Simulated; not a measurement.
# Single-point calculation of In$_{23}$GeSb$_{24}$ (part 2 of 2)

In$_{23}$GeSb$_{24}$ (defect cell, 48 atoms in the cell); DFT PBE, scalar-relativistic, plane waves, PAW, spin-polarised; cutoff 420 eV, 1×1×1 k-mesh, Gaussian smearing of 0.05 eV, collinear spins. The structure derives from a Materials Project entry.

Output, continued:
```
  k-point 0 ↑: bands = ["-21.8887", "-21.8859", "-21.8671", "-21.8655", "-21.8613", "-21.8580", "-21.8572", "-21.8568", "-21.8387", "-21.8373", ... 195 levels left out ..., "-7.5521", "-7.5504", "-7.5501", "-7.5480", "-7.5473", "-7.5421", "-7.5419", "-7.5407", "-7.5403", "-7.5381", "-7.5363", "-7.5345", "-7.5341", "-7.5315", "-7.5311", "-7.5292", "-7.5290", "-7.5287", "-7.5274", "-7.5271", "-7.5263", "-7.5249", "-7.5248", "-7.5173", "-7.5167", "-7.5147", "-7.5140", "-7.4929", "-7.4926",
      "-7.4908", "-7.4901", "-7.4848", "-7.4833", "-7.4818", "-7.4804", "-3.8881", "-3.3190", "-3.0086", "-2.8614", "-2.6433", "-2.6335", "-2.5621", "-2.5409", "-2.5288", "-2.5250", "-2.5144", "-2.3649", "-2.3580", "-2.1533", "-2.1529", "-2.1024", "-2.0677", "-1.9751", "-1.9584", "-1.9545", "-1.9257", "-1.9177", "-1.8872", "-1.7702", "-0.2616", "1.1998", "1.3316", "1.3454", "1.3709", "1.3719", "1.4176", "1.4562", "1.4844", "1.5553",
      "1.5662", "1.6049", "1.8905", "2.0967", "2.2536", "2.2748", "2.3210", "2.3254", "2.3622", "2.3700", "2.3781", "3.3343", "3.3922", "3.4467", "3.4478", "3.6806", "3.8425", "3.8666", "4.3254", "4.4115", "4.4152", "4.5680", "4.5974", "4.6009", "4.7457", "4.7474", "4.7793", "4.7810", "4.9349", "4.9829", "5.0325", "5.0489", "5.0902", "5.1036", "5.1062", "5.1216", "5.1282", "5.1558", "5.1605", "5.1633",
      "5.1735", "5.2095", "5.2526", "5.2545", "5.2571", "5.2743", "5.2774", "5.2781", "5.3028", "5.3046", "5.3053", "5.3081", "5.8343", "5.8777", "5.9161", "5.9234", "5.9352", "5.9653", "5.9894", "6.3606", "6.7767", "6.9076", "6.9404", "7.1192", "7.6874", "7.8215", "7.8542", "7.8700", "8.0320", "8.3932", "8.5826", "8.8064", "8.8157", "8.8426", "8.8930", "8.9526", "8.9836", "8.9892", "8.9987", "9.0361",
      "9.0376", "9.0427", "9.1103", "9.2075", "9.3217", "9.3537", "9.4291", "9.4312", "9.5789", "9.5930", "9.7956", "9.8579", "9.9051", "9.9969", "10.0099", "10.0505", "10.0715", "10.0939", "10.1059", "10.1155", "10.1294", "10.1724", "10.1935", "10.2104", "10.2688", "10.3579", "10.3739", "10.3915", "10.6296", "10.8196", "11.0030", "11.0462", "11.0913", "11.1085", "11.1585", "11.1614", "11.1868", "11.2066", "11.2264", "11.2293",
      "11.2400", "11.3164", "11.3211", "11.3703", "11.5080", "11.6274", "11.6595", "11.6639", "11.7632", "11.9293", "11.9406"]
  k-point 0 ↓: bands = ["-21.8887", "-21.8859", "-21.8670", "-21.8655", "-21.8613", "-21.8580", "-21.8572", "-21.8568", "-21.8387", "-21.8373", ... 195 levels left out ..., "-7.5521", "-7.5504", "-7.5501", "-7.5480", "-7.5473", "-7.5421", "-7.5419", "-7.5407", "-7.5403", "-7.5381", "-7.5363", "-7.5345", "-7.5341", "-7.5315", "-7.5311", "-7.5292", "-7.5290", "-7.5287", "-7.5274", "-7.5271", "-7.5263", "-7.5249", "-7.5248", "-7.5173", "-7.5167", "-7.5147", "-7.5140", "-7.4929", "-7.4926",
      "-7.4908", "-7.4901", "-7.4848", "-7.4833", "-7.4818", "-7.4804", "-3.8881", "-3.3190", "-3.0086", "-2.8614", "-2.6432", "-2.6335", "-2.5621", "-2.5409", "-2.5287", "-2.5250", "-2.5144", "-2.3649", "-2.3580", "-2.1532", "-2.1529", "-2.1024", "-2.0677", "-1.9750", "-1.9584", "-1.9545", "-1.9257", "-1.9177", "-1.8872", "-1.7702", "-0.2616", "1.1998", "1.3316", "1.3455", "1.3709", "1.3720", "1.4176", "1.4562", "1.4844", "1.5553",
      "1.5662", "1.6049", "1.8905", "2.0967", "2.2536", "2.2748", "2.3210", "2.3254", "2.3622", "2.3700", "2.3781", "3.3343", "3.3922", "3.4468", "3.4478", "3.6806", "3.8425", "3.8666", "4.3254", "4.4115", "4.4152", "4.5680", "4.5975", "4.6009", "4.7457", "4.7474", "4.7793", "4.7811", "4.9349", "4.9830", "5.0325", "5.0489", "5.0902", "5.1037", "5.1062", "5.1216", "5.1283", "5.1558", "5.1606", "5.1633",
      "5.1735", "5.2095", "5.2527", "5.2545", "5.2572", "5.2743", "5.2774", "5.2781", "5.3028", "5.3047", "5.3053", "5.3081", "5.8343", "5.8778", "5.9161", "5.9234", "5.9352", "5.9654", "5.9894", "6.3606", "6.7767", "6.9076", "6.9405", "7.1192", "7.6874", "7.8215", "7.8542", "7.8700", "8.0320", "8.3932", "8.5826", "8.8065", "8.8157", "8.8426", "8.8930", "8.9526", "8.9836", "8.9893", "8.9987", "9.0361",
      "9.0376", "9.0427", "9.1103", "9.2075", "9.3217", "9.3537", "9.4291", "9.4312", "9.5789", "9.5930", "9.7956", "9.8579", "9.9051", "9.9969", "10.0099", "10.0505", "10.0716", "10.0939", "10.1059", "10.1156", "10.1294", "10.1724", "10.1935", "10.2104", "10.2688", "10.3579", "10.3739", "10.3916", "10.6296", "10.8197", "11.0030", "11.0462", "11.0913", "11.1085", "11.1585", "11.1614", "11.1868", "11.2066", "11.2264", "11.2293",
      "11.2400", "11.3164", "11.3211", "11.3703", "11.5080", "11.6274", "11.6595", "11.6639", "11.7632", "11.9293", "11.9406"]
--- Löwdin populations: 48 sites ---
  site symbol       q [e]    m [muB]
     0     Ge     14.0953    -0.0000
     1     In     13.0373    -0.0000
     2     In     13.0405    -0.0000
     3     In     13.0401    -0.0000
     4     In     13.0384    -0.0000
     5     In     13.0406    -0.0000
     6     In     13.0385    -0.0000
     7     In     13.0386    -0.0000
     8     In     13.0384    -0.0000
     9     In     13.0406    -0.0000
    10     In     13.0400    -0.0000
    11     In     13.0406    -0.0000
    12     In     13.0414    -0.0000
    13     In     13.0398    -0.0000
    14     In     13.0403    -0.0000
    15     In     13.0406    -0.0000
    16     In     13.0355    -0.0000
    17     In     13.0359    -0.0000
    18     In     13.0349    -0.0000
    19     In     13.0348    -0.0000
    20     In     13.0355    -0.0000
    21     In     13.0359    -0.0000
    22     In     13.0407    -0.0000
    23     In     13.0402    -0.0000
    24     Sb     14.9265     0.0000
    25     Sb     14.8676     0.0000
    26     Sb     14.9279     0.0000
    27     Sb     14.9279     0.0000
    28     Sb     14.9285     0.0000
    29     Sb     14.9301     0.0000
    30     Sb     14.9295     0.0000
    31     Sb     14.9294     0.0000
    32     Sb     14.9285     0.0000
    33     Sb     14.9300     0.0000
    34     Sb     14.9280     0.0000
    35     Sb     14.9278     0.0000
    36     Sb     14.9252     0.0000
    37     Sb     14.8595     0.0000
    38     Sb     14.9308     0.0000
    39     Sb     14.8682     0.0000
    40     Sb     14.9305     0.0000
    41     Sb     14.9344     0.0000
    42     Sb     14.9342     0.0000
    43     Sb     14.9341     0.0000
    44     Sb     14.9305     0.0000
    45     Sb     14.9343     0.0000
    46     Sb     14.8681     0.0000
    47     Sb     14.9309     0.0000
  spilling = 0.001416 (of n_electrons = 673.000000)
--- Bader charges: 48 sites ---
  site symbol  charge [e]  shift [e]    m [muB]
     0     Ge      0.0729     0.0001     0.0000
     1     In      0.4484     0.0003     0.0000
     2     In      0.4419     0.0002     0.0000
     3     In      0.4405     0.0002     0.0000
     4     In      0.4401     0.0002     0.0000
     5     In      0.4431     0.0002     0.0000
     6     In      0.4448     0.0002     0.0000
     7     In      0.4447     0.0002     0.0000
     8     In      0.4401     0.0002     0.0000
     9     In      0.4431     0.0002     0.0000
    10     In      0.4406     0.0002     0.0000
    11     In      0.4418     0.0002     0.0000
    12     In      0.4450     0.0002     0.0000
    13     In      0.4484     0.0002     0.0000
    14     In      0.4468     0.0002     0.0000
    15     In      0.4465     0.0002     0.0000
    16     In      0.4505     0.0002     0.0000
    17     In      0.4503     0.0002     0.0000
    18     In      0.4508     0.0002     0.0000
    19     In      0.4509     0.0002     0.0000
    20     In      0.4505     0.0002     0.0000
    21     In      0.4503     0.0002     0.0000
    22     In      0.4465     0.0002     0.0000
    23     In      0.4468     0.0002     0.0000
    24     Sb     -0.4562     0.0003     0.0000
    25     Sb     -0.3302     0.0001     0.0001
    26     Sb     -0.4531     0.0002     0.0000
    27     Sb     -0.4535     0.0002     0.0000
    28     Sb     -0.4558     0.0002     0.0000
    29     Sb     -0.4522     0.0002     0.0000
    30     Sb     -0.4555     0.0002     0.0000
    31     Sb     -0.4553     0.0002     0.0000
    32     Sb     -0.4558     0.0002     0.0000
    33     Sb     -0.4521     0.0002     0.0000
    34     Sb     -0.4535     0.0002     0.0000
    35     Sb     -0.4530     0.0002     0.0000
    36     Sb     -0.4476     0.0002     0.0000
    37     Sb     -0.3126     0.0001     0.0001
    38     Sb     -0.4433     0.0002     0.0000
    39     Sb     -0.3222     0.0001     0.0000
    40     Sb     -0.4529     0.0002     0.0000
    41     Sb     -0.4511     0.0002     0.0000
    42     Sb     -0.4502     0.0002     0.0000
    43     Sb     -0.4500     0.0002     0.0000
    44     Sb     -0.4528     0.0002     0.0000
    45     Sb     -0.4510     0.0002     0.0000
    46     Sb     -0.3221     0.0001     0.0000
    47     Sb     -0.4433     0.0002     0.0000
  estimated error of the sums over rays = 4.1e-4 e
```

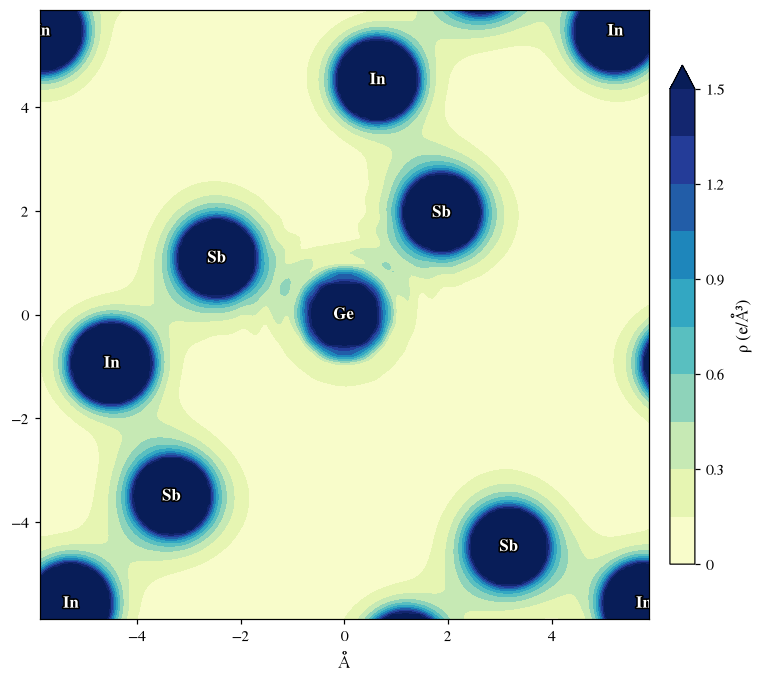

*Valence charge density (pseudo) on the (001) plane of the calculation cell.*

Atoms in the plane: Ge, In and Sb. Ge–Sb (2.69 Å): ρ is about 0.45 e/Å³ halfway, with its minimum of 0.36 e/Å³ about 1.0 Å from Ge. In–Sb (2.81 Å): the density is about 0.36 e/Å³ at the midpoint. In–Sb (2.84 Å): ρ is about 0.34 e/Å³ halfway. The density dies away to nearly zero in the voids. In a PAW calculation such maps are meaningful between the atoms, not at the nuclei.

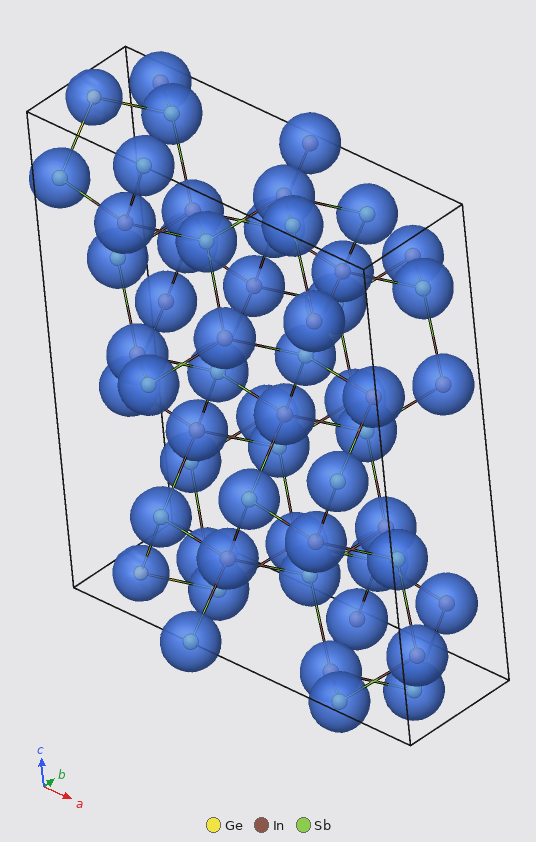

*Isosurface of the valence charge density (pseudo) at 0.8 e/Å³ (blue), seen slightly off an axis. Sticks mark near contacts. The outline is the calculation cell.*

At this value the density breaks into separate islands; it holds about 65 % of the electrons treated as valence (semicore included). It is pinched off along the Ge–Sb (2.69 Å), In–Sb (2.81 Å) and In–Sb (2.85 Å) contacts. On the grid the lowest density along these lines, outside the cores, is 0.36 e/Å³ (Ge–Sb, 2.69 Å), 0.36 e/Å³ (In–Sb, 2.81 Å) and 0.33 e/Å³ (In–Sb, 2.85 Å).

This output came from the following input.

Input file:
```yaml
crystal:
  lattice:
    - [0.0, 8.005246, 7.616298]
    - [0.0, -8.005246, 7.616298]
    - [13.875285, 0.0, -7.616298]
  atoms:
    - { symbol: Ge, position: [0.0785127326, 0.4128366598, 0.0001544409], spin: 0.2 }
    - { symbol: In, position: [0.575269436, 0.9080644675, 4.6698e-05] }
    - { symbol: In, position: [0.4087117422, 0.2434460983, 0.1631738621] }
    - { symbol: In, position: [0.9123729192, 0.7450128918, 0.1674266276] }
    - { symbol: In, position: [0.742699039, 0.0758347727, 0.3322626697] }
    - { symbol: In, position: [0.2418871439, 0.5799279113, 0.3313366444] }
    - { symbol: In, position: [0.0765384083, 0.912561518, 0.5012027559] }
    - { symbol: In, position: [0.5754587344, 0.4113942713, 0.498865765] }
    - { symbol: In, position: [0.4106067017, 0.7436194111, 0.6680443319] }
    - { symbol: In, position: [0.9106135553, 0.2487126437, 0.6688316922] }
    - { symbol: In, position: [0.7449499151, 0.5776317618, 0.8326206976] }
    - { symbol: In, position: [0.24564855, 0.0801739311, 0.8368762185] }
    - { symbol: In, position: [0.6674646936, 0.3276463047, 5.78298e-05] }
    - { symbol: In, position: [0.155995588, 0.8228540171, -1.56616e-05] }
    - { symbol: In, position: [0.9948479438, 0.1636693337, 0.1648315367] }
    - { symbol: In, position: [0.4929945344, 0.6566888177, 0.1669794204] }
    - { symbol: In, position: [0.3298019569, 0.9955304294, 0.3337930291] }
    - { symbol: In, position: [0.8287455663, 0.4921687748, 0.3336292358] }
    - { symbol: In, position: [0.6635890563, 0.8281301049, 0.5011822501] }
    - { symbol: In, position: [0.1626427763, 0.3270484672, 0.4989614499] }
    - { symbol: In, position: [0.9960644722, 0.6617526071, 0.6663082268] }
    - { symbol: In, position: [0.4951722406, 0.1585011473, 0.6664440935] }
    - { symbol: In, position: [0.3258530599, 0.489534668, 0.8331518742] }
    - { symbol: In, position: [0.8303965865, 0.9991540921, 0.8352440192] }
    - { symbol: Sb, position: [0.7611915987, 0.0955837453, -3.0554e-05] }
    - { symbol: Sb, position: [0.2572522219, 0.5911428275, 0.0001478154], spin: 0.2 }
    - { symbol: Sb, position: [0.0967025229, 0.9350706141, 0.1682041105] }
    - { symbol: Sb, position: [0.598299767, 0.4292604342, 0.1652683993] }
    - { symbol: Sb, position: [0.4310813716, 0.7662557332, 0.3342802639] }
    - { symbol: Sb, position: [0.9304170711, 0.2627457364, 0.3321979314] }
    - { symbol: Sb, position: [0.7633571476, 0.5977784723, 0.5000546886] }
    - { symbol: Sb, position: [0.263314528, 0.0977247273, 0.5000303568] }
    - { symbol: Sb, position: [0.0968239452, 0.4319836744, 0.6657694034] }
    - { symbol: Sb, position: [0.5983134105, 0.9305850148, 0.6680252679] }
    - { symbol: Sb, position: [0.4330950708, 0.2639603275, 0.8348065444] }
    - { symbol: Sb, position: [0.9284413908, 0.7669542775, 0.8318411759] }
    - { symbol: Sb, position: [0.3454431304, 0.007318319, 5.84103e-05] }
    - { symbol: Sb, position: [0.8607867048, 0.5117197263, 2.58266e-05], spin: 0.2 }
    - { symbol: Sb, position: [0.6801019614, 0.8417096042, 0.1655721389] }
    - { symbol: Sb, position: [0.178531466, 0.3510413261, 0.1594379169], spin: 0.2 }
    - { symbol: Sb, position: [0.013872554, 0.6808665208, 0.3342155393] }
    - { symbol: Sb, position: [0.5142933543, 0.1811920099, 0.3314298524] }
    - { symbol: Sb, position: [0.3469320375, 0.5146385703, 0.4978914437] }
    - { symbol: Sb, position: [0.8490217162, 0.0167903556, 0.5023208227] }
    - { symbol: Sb, position: [0.6796680386, 0.3466594165, 0.6658418274] }
    - { symbol: Sb, position: [0.1829165437, 0.8497229161, 0.6686001745] }
    - { symbol: Sb, position: [0.019551837, 0.1919857855, 0.8408072166], spin: 0.2 }
    - { symbol: Sb, position: [0.5144804119, 0.6759733818, 0.8346619811] }
magnetization:
  spin_polarized: true
basis:
  ecutwfc: 420
  fft_grid_basis: typed
kpoints:
  mp_grid: { grid: [1, 1, 1] }
hamiltonian:
  xc: pbe
  pseudopotentials: { kind: paw }
scf:
  occupations: { method: gaussian, width: 0.05 }
output:
  forces: true
  stress: false
  eigenvalues: true
  bader: true
  write_density: true
  volumetric_format: npy
  populations: true
```

Launch command:
```bash
dft run input.yaml --threads 8 --pin off --max-ram 16384MiB --backend cpu --events-out ev --progress --plain --runs-dir out
```

Summary:

| quantity | value |
| --- | --- |
| outcome | converged |
| electrons treated | 673 |
| free energy | −288677.5573 eV |
| Fermi energy | 6.951 eV |
| gap on the k-point mesh | none (metallic) |
| net moment of the cell | 0.00 μB |
| integrated absolute moment | 0.00 μB |
| largest force (length of the vector) | 0.023 eV/Å |
| hardware | 8 threads of Arm Neoverse N1, 98 GiB of memory available, shared host |
| wall time | 2.6 min (CPU time 20 min) |
| peak memory | 3.8 GiB |

Remarks:

Warnings of the run: some starting moments were not kept. The k-point mesh is coarse for a cell of this size, so the results may not be converged.
